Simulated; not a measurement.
## What a change does: geometry relaxation on CdSe

System: CdSe (2 atoms in the cell).
Method of run A: Kohn-Sham DFT of a periodic cell, PBE0, built-in PAW, no spin polarisation.

The structure derives from a Materials Project entry. Text and figures count atoms from 1; the logs count them from 0 in places.

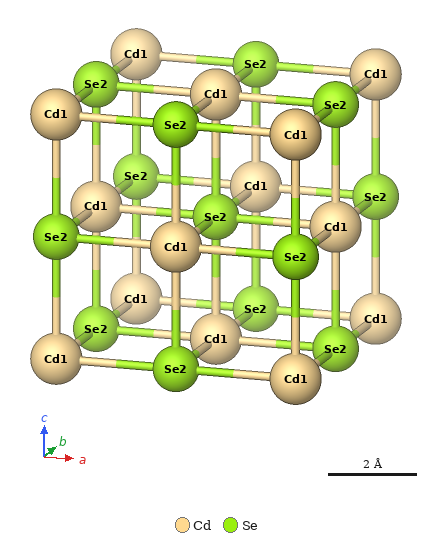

The starting structure (ball-and-stick view of the cell 4 times as large as that of the calculation, set on its symmetry axes, seen slightly off an axis; atoms are numbered from 1 in the order of the input). An atom can appear more than once, as a periodic image. Near neighbours in the periodic cell (some may lie outside the picture): Cd has 6 Se at 2.87 Å; Se has 6 Cd at 2.87 Å.

Input, run A:
```yaml
crystal:
  lattice:
    - [0.0, 2.873958, 2.873958]
    - [2.873958, 0.0, 2.873958]
    - [2.873958, 2.873958, 0.0]
  atoms:
    - { symbol: Cd, position: [0.0, 0.0, 0.0] }
    - { symbol: Se, position: [0.5, 0.5, 0.5] }
hamiltonian:
  xc: pbe0
  pseudopotentials: { kind: paw }
kpoints:
  mp_grid: { grid: [4, 4, 4] }
scf:
  occupations: { method: fermi_dirac, width: 0.05 }
output:
  forces: true
  stress: true
  eigenvalues: true
relax:
  f_tol: 0.01
  max_steps: 40
  cell: { stress_tol: 0.05 }
```

Hardware: 1 × NVIDIA H100 80GB HBM3, 2 threads of AMD EPYC (Zen 3), 264 GiB of memory available, shared host.

Output, shortened to warnings, some set-up lines, iterations and results (run A):
```
Basis set: ecut = 420 eV, 941 PW (Γ), exchange–correlation on 60×60×60 points (8 copies of the dense FFT grid, shifted against one another)
Symmetry: 48 space group operations
k-points: 8 of 64
Initial density: superposition of atomic densities (neutral atoms: chi_scale 0, normalization atom), corrected by the library's trained network
[...]
SCF iter   1: F=—  HF=-13724.430179 eV  |F-HF|=—  |Δ(HF+E_count)|=         —  Δρ=1.26e-3  dr2=7.55e-4  ethr=1.77e-3  ⟨swp⟩=7.6  Hψ=697  notcnv=0
SCF iter   2: F=—  HF=-13724.430089 eV  |F-HF|=—  |Δ(HF+E_count)|=   9.01e-5  Δρ=4.14e-4  dr2=6.18e-5  ethr=1.72e-7  ⟨swp⟩=2.0  Hψ=837  notcnv=0
SCF iter   3: F=—  HF=-13724.430096 eV  |F-HF|=—  |Δ(HF+E_count)|=   7.30e-6  Δρ=1.59e-4  dr2=9.03e-6  ethr=1.72e-7  ⟨swp⟩=3.0  Hψ=365  notcnv=0
SCF iter   4: F=—  HF=-13724.430105 eV  |F-HF|=—  |Δ(HF+E_count)|=   8.90e-6  Δρ=9.58e-5  dr2=2.36e-6  ethr=2.51e-8  ⟨swp⟩=3.0  Hψ=389  notcnv=0
SCF iter   5: F=—  HF=-13724.430106 eV  |F-HF|=—  |Δ(HF+E_count)|=   9.47e-7  Δρ=1.41e-5  dr2=4.28e-8  ethr=6.55e-9  ⟨swp⟩=3.0  Hψ=397  notcnv=0
[... 99 lines ...]
SCF iter   2: F=—  HF=-13729.015283 eV  |F-HF|=—  |Δ(HF+E_count)|=   2.17e-9  Δρ=3.10e-7  dr2=9.04e-11  ethr=1.59e-11  ⟨swp⟩=3.1  Hψ=409  notcnv=0
SCF iter   3: F=—  HF=-13729.015283 eV  |F-HF|=—  |Δ(HF+E_count)|=  7.29e-10  Δρ=3.44e-7  dr2=3.83e-11  ethr=1.39e-12 (applied; sched 1.00e-12)  ⟨swp⟩=4.0  Hψ=447  notcnv=0
SCF iter   4: F=-13729.015283 eV  HF=-13729.015283 eV  |F-HF|=0.00e0  |Δ(HF+E_count)|=  1.46e-11  Δρ=8.23e-8  dr2=3.00e-12  ethr=1.00e-12  ⟨swp⟩=2.0  Hψ=320  notcnv=0
SCF 18 converged in 4 iterations: F = -13729.015283 eV  dr2 = 3.00e-12
relax step   5: F+E_penalty+E_count = -13729.01528313 eV  Δ(F+E_penalty+E_count) = +1.259e-3 eV  max|allowed force component| = 8.677e-30 eV/Å  Δτ_max = 0.0000 Å  P = -0.003 …
basis re-selected at this cell: Δ(F+E_penalty+E_count) = +1.259e-3 eV, ΔP = -0.001 GPa vs the last step (what re-selecting the basis moved, of the pressure what is left beyond the Pulay correction that the steps carried, after the strain that the cell walked since its last selection, with what the …
hybrid SCF converged: 2 outer / 9 inner (+0 warm-up), last move |dexx| = 1.12e-9 eV, tail = 8.73e-11 eV
Stability not checked: this state was not tested for a lower state beside it, because the functional holds exact exchange (a hybrid, or Hartree-Fock), whose exchange loop this test does not read (fock_operator; see scf.lower_state_search)
Free energy (F): -13729.015283 eV
Frozen-core exchange: fock
Harris-Foulkes:  -13729.015283 eV  (|F-HF|=0.00e0)
Internal energy: -13729.015278 eV  (E = F + TS)
E sigma→0 (E₀):  -13729.015281 eV
Entropy (-TS):   -0.000005 eV (-0.002 meV/atom)
Fermi energy:    10.115341 eV
--- Per-component energies (eV) ---
  E_band       = -910.086003
  E_kinetic    = 624.146767
  E_local      = -5447.702023  (includes V_loc(G=0)·N_el)
  E_nonlocal   = -561.129218
  E_hartree    = 2620.959785
  E_xc         = -216.145993
  E_vxc        = -246.207473  (∫ρ·V_xc dr)
  E_exx        = -171.595854  (= α·E_x^exact, valence–valence)
  E_paw        = -5892.508974  (= ΣΔE_a)
  E_vpaw       = -177.921355  (= ΣTr[D̂ρ^β])
  E_aug_tail   = -0.000486  (compensation charges beyond the density's cutoff)
  E_ewald      = -4683.333091
  E_core_change = -1.706192  (= ΣΔE_core)
  E_smearing   = -0.000005  (= −TS)
  E_closure    = 0.000000  (closes the sum)
  Σ components = -13729.015283   (vs F -13729.015283, Δ=0.00e0)
--- Forces (eV/Å), atoms counted from 1 ---
  atom   1  Cd     0.00000000    -0.00000000    -0.00000000
  atom   2  Se    -0.00000000    -0.00000000     0.00000000
  max |Σ_I F_I| component: 9.99e-30 eV/Å
--- Stress (GPa, compression-positive) ---
       -0.002918      -0.000000       0.000000
       -0.000000      -0.002918      -0.000000
        0.000000      -0.000000      -0.002918
  P = ⅓ Tr σ = -0.0029 GPa (-0.029 kbar)
[...]
```

Run B used a changed input.

The two runs side by side:

| quantity | run A | run B |
| --- | --- | --- |
| outcome | converged | converged |
| free energy per atom (eV) | −6864.5076 | −6874.2377 |
| gap on the mesh (eV) | 1.05 | 0.60 |
| pressure (GPa) | 0.00 | −0.01 |
| volume per atom (Å³) | 23.10 | 24.41 |
| largest force (eV/Å) | 0.000 | 0.000 |
| irreducible k-points | 8 | 8 |
| wall time (shared host) | 27 s | 33 s |

Which change of the input explains these differences?

The change (lines with − go, lines with + come):
```diff
-  xc: pbe0
+  xc: b3lyp
```

The total energies belong to different methods, so their difference says nothing on which is more stable or more accurate. The gap on the mesh goes from 1.05 to 0.60 eV. The volume per atom goes from 23.10 to 24.41 Å³. The functional changes from PBE0 to b3lyp.

Output, shortened to warnings, some set-up lines, iterations and results (run B):
```
Basis set: ecut = 420 eV, 941 PW (Γ), exchange–correlation on 60×60×60 points (8 copies of the dense FFT grid, shifted against one another)
Symmetry: 48 space group operations
k-points: 8 of 64
Initial density: superposition of atomic densities (neutral atoms: chi_scale 0, normalization atom), corrected by the library's trained network
[...]
SCF iter   1: F=—  HF=-13743.980039 eV  |F-HF|=—  |Δ(HF+E_count)|=         —  Δρ=6.30e-3  dr2=1.79e-2  ethr=1.77e-3  ⟨swp⟩=7.9  Hψ=682  notcnv=0
SCF iter   2: F=—  HF=-13743.976033 eV  |F-HF|=—  |Δ(HF+E_count)|=   4.01e-3  Δρ=2.01e-3  dr2=1.93e-3  ethr=4.97e-5  ⟨swp⟩=3.6  Hψ=433  notcnv=0  defer=1
SCF iter   3: F=—  HF=-13743.975730 eV  |F-HF|=—  |Δ(HF+E_count)|=   3.04e-4  Δρ=1.31e-3  dr2=9.21e-4  ethr=5.36e-6  ⟨swp⟩=3.2  Hψ=345  notcnv=0  defer=1
SCF iter   4: F=—  HF=-13743.975591 eV  |F-HF|=—  |Δ(HF+E_count)|=   1.39e-4  Δρ=3.86e-4  dr2=1.41e-4  ethr=2.56e-6  ⟨swp⟩=2.4  Hψ=327  notcnv=0  defer=1
SCF iter   5: F=—  HF=-13743.975572 eV  |F-HF|=—  |Δ(HF+E_count)|=   1.89e-5  Δρ=1.93e-4  dr2=1.01e-5  ethr=2.80e-8  ⟨swp⟩=2.0  Hψ=751  notcnv=0
[... 110 lines ...]
SCF iter   1: F=—  HF=-13748.475325 eV  |F-HF|=—  |Δ(HF+E_count)|=         —  Δρ=2.90e-6  dr2=3.82e-9  ethr=5.21e-10  ⟨swp⟩=10.0  Hψ=551  notcnv=0
SCF iter   2: F=—  HF=-13748.475325 eV  |F-HF|=—  |Δ(HF+E_count)|=   1.31e-8  Δρ=1.32e-6  dr2=5.57e-11  ethr=1.01e-11  ⟨swp⟩=3.5  Hψ=391  notcnv=0
SCF iter   3: F=-13748.475325 eV  HF=-13748.475325 eV  |F-HF|=8.37e-11  |Δ(HF+E_count)|=   1.18e-8  Δρ=2.16e-7  dr2=1.41e-11  ethr=1.00e-12  ⟨swp⟩=2.9  Hψ=330  notcnv=0
SCF 18 converged in 3 iterations: F = -13748.475325 eV  dr2 = 1.41e-11
relax step   5: F+E_penalty+E_count = -13748.47532478 eV  Δ(F+E_penalty+E_count) = -7.883e-4 eV  max|allowed force component| = 6.048e-30 eV/Å  Δτ_max = 0.0000 Å  P = -0.007 …
basis re-selected at this cell: Δ(F+E_penalty+E_count) = -7.883e-4 eV, ΔP = -0.005 GPa vs the last step (what re-selecting the basis moved, of the pressure what is left beyond the Pulay correction that the steps carried, after the strain that the cell walked since its last selection, with what the …
hybrid SCF converged: 2 outer / 8 inner (+0 warm-up), last move |dexx| = 1.96e-10 eV, tail = 3.74e-11 eV
Stability not checked: this state was not tested for a lower state beside it, because the functional holds exact exchange (a hybrid, or Hartree-Fock), whose exchange loop this test does not read (fock_operator; see scf.lower_state_search)
Free energy (F): -13748.475325 eV
Frozen-core exchange: fock
Harris-Foulkes:  -13748.475325 eV  (|F-HF|=8.37e-11)
Internal energy: -13748.475031 eV  (E = F + TS)
E sigma→0 (E₀):  -13748.475178 eV
Entropy (-TS):   -0.000294 eV (-0.147 meV/atom)
Fermi energy:    9.365383 eV
--- Per-component energies (eV) ---
  E_band       = -909.387286
  E_kinetic    = 624.619238
  E_local      = -5589.922662  (includes V_loc(G=0)·N_el)
  E_nonlocal   = -564.727341
  E_hartree    = 2680.240495
  E_xc         = -229.017158
  E_vxc        = -258.589677  (∫ρ·V_xc dr)
  E_exx        = -137.085416  (= α·E_x^exact, valence–valence)
  E_paw        = -5933.834788  (= ΣΔE_a)
  E_vpaw       = -207.076241  (= ΣTr[D̂ρ^β])
  E_aug_tail   = -0.000620  (compensation charges beyond the density's cutoff)
  E_ewald      = -4597.869106
  E_core_change = -0.877672  (= ΣΔE_core)
  E_smearing   = -0.000294  (= −TS)
  E_closure    = -0.000001  (closes the sum)
  Σ components = -13748.475325   (vs F -13748.475325, Δ=0.00e0)
--- Forces (eV/Å), atoms counted from 1 ---
  atom   1  Cd     0.00000000    -0.00000000    -0.00000000
  atom   2  Se    -0.00000000     0.00000000     0.00000000
  max |Σ_I F_I| component: 7.07e-30 eV/Å
--- Stress (GPa, compression-positive) ---
       -0.006797      -0.000000      -0.000000
       -0.000000      -0.006797      -0.000000
       -0.000000       0.000000      -0.006797
  P = ⅓ Tr σ = -0.0068 GPa (-0.068 kbar)
--- Relaxed structure (4 steps of the walk, 4 accepted, 1 SCFs on fresh bases) ---
  F+E_penalty+E_count = -13748.47532478 eV   max|allowed force component| = 6.048e-30 eV/Å   (the final SCF, on the basis selected at the relaxed cell)
  cell:  # Å, volume = 48.8242 Å³
[...]
```

For run B: Points of doubt noted for this run: forces on files of another functional.
